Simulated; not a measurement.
Consider Mn3Sn.

Space group P6_3/mmc; not relaxed (largest force 0.4 eV/Å); the calculation finds a residual pressure of about 3 GPa at this fixed cell; spin-polarised. Net moment 21.6 μB in the 8-atom cell of the calculation; not all magnetic orders were tried. r2SCAN tends to overestimate the moments of metals. Another magnetic order may lie lower.

```
CELL_PARAMETERS angstrom
5.67000 0.00000 0.00000
-2.83500 4.91036 0.00000
0.00000 0.00000 4.53000
ATOMIC_POSITIONS crystal
Mn 0.83300 0.66600 0.25000
Mn 0.16700 0.83300 0.75000
Mn 0.33400 0.16700 0.25000
Mn 0.16700 0.33400 0.75000
Mn 0.83300 0.16700 0.25000
Mn 0.66600 0.83300 0.75000
Sn 0.33333 0.66667 0.25000
Sn 0.66667 0.33333 0.75000
```

Computed with DFT r2SCAN, scalar-relativistic, plane waves, PAW.

**What will a map of ρ − Σ ρ(atoms) show?**

Mn–Sn (2.79 Å): Δρ is +0.011 e/Å³ at the midpoint.
- Mn–Mn (2.80 Å): Δρ is about zero at the midpoint.
- Over the whole cell, outside the masked cores, the largest gain, 0.04 e/Å³, lies 1.6 Å from a manganese nucleus and 2.3 Å from a tin one, and the largest loss lies at the edge of the masked core of Sn.
- In all about 0.13 e an atom is rearranged against the free atoms.

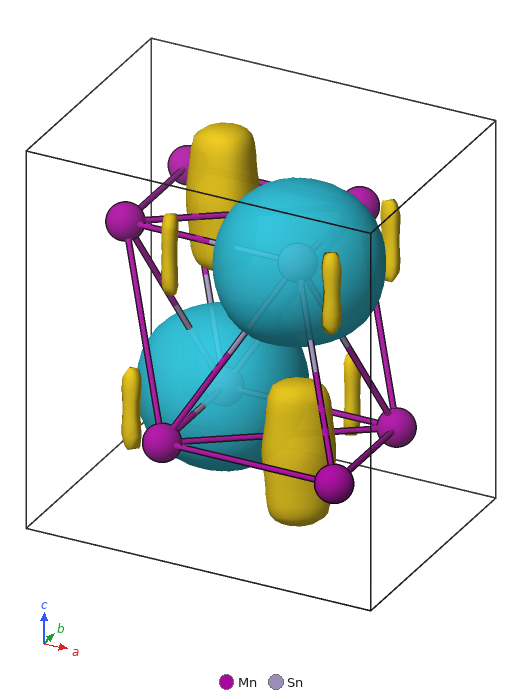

Computed deformation density: yellow surfaces at +0.03 and cyan ones at −0.03 e/Å³, in the conventional cell seen slightly off an axis (the regions close to the nuclei are left out).

Cores are masked to 0.9 Å (Mn) and 0.9 Å (Sn).

In a PAW calculation such maps are meaningful between the atoms, not at the nuclei.

Caution: this solution isn't shown to be the electronic ground state.

Cost: the run behind this (8 atoms in its input) took 6.8 min of wall time on 2 threads of Arm Neoverse N1, with a peak memory of 1.6 GiB. The command was `dft run input.yaml --threads 2 --pin off --max-ram 4096MiB --backend cpu --events-out ev --progress --plain --runs-dir out`. The host was shared, and the program was a development build.
